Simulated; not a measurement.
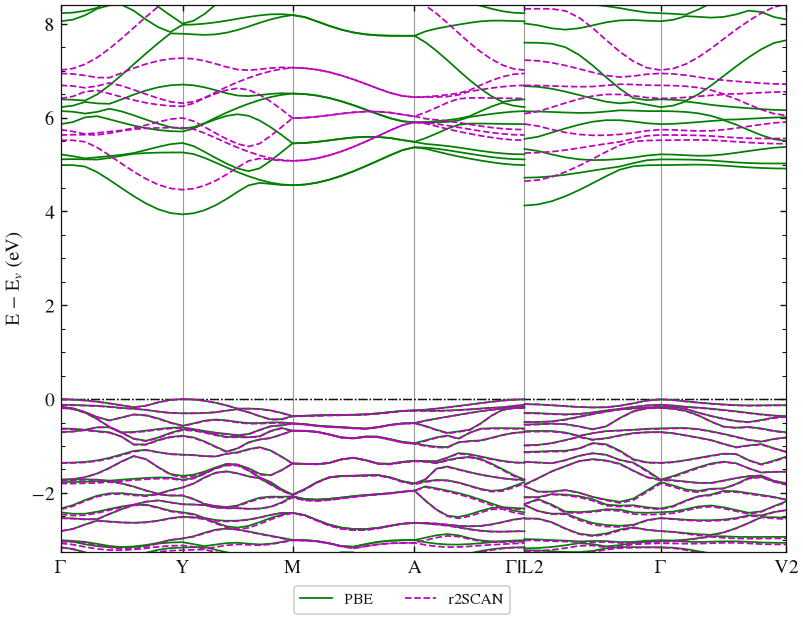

Band structures of Li₂ZrO₃, space group C2/c, 12 atoms in the cell, by two methods on the same cell. Each is counted from its own valence-band top.

**How do the methods compare?**

PBE gives a gap of 3.94 eV along the path and r2SCAN gives a gap of 4.46 eV along the path. Over the top 3 filled bands the two differ by 0.01 eV on average.

Settings. PBE: DFT PBE, scalar-relativistic, plane waves, PAW, no spin polarisation, 6×6×6 k mesh, 420 eV cutoff, Gaussian smearing of 0.02 eV. r2SCAN: DFT r2SCAN, scalar-relativistic, plane waves, PAW, no spin polarisation, 6×6×6 k mesh, 500 eV cutoff.

Run times: of two timed runs behind this, the shorter took 3.6 min of wall time and the longer 3.7 min, on one thread of Intel Xeon Platinum 8259CL (Skylake/Cascade Lake). Shared hosts; development build.
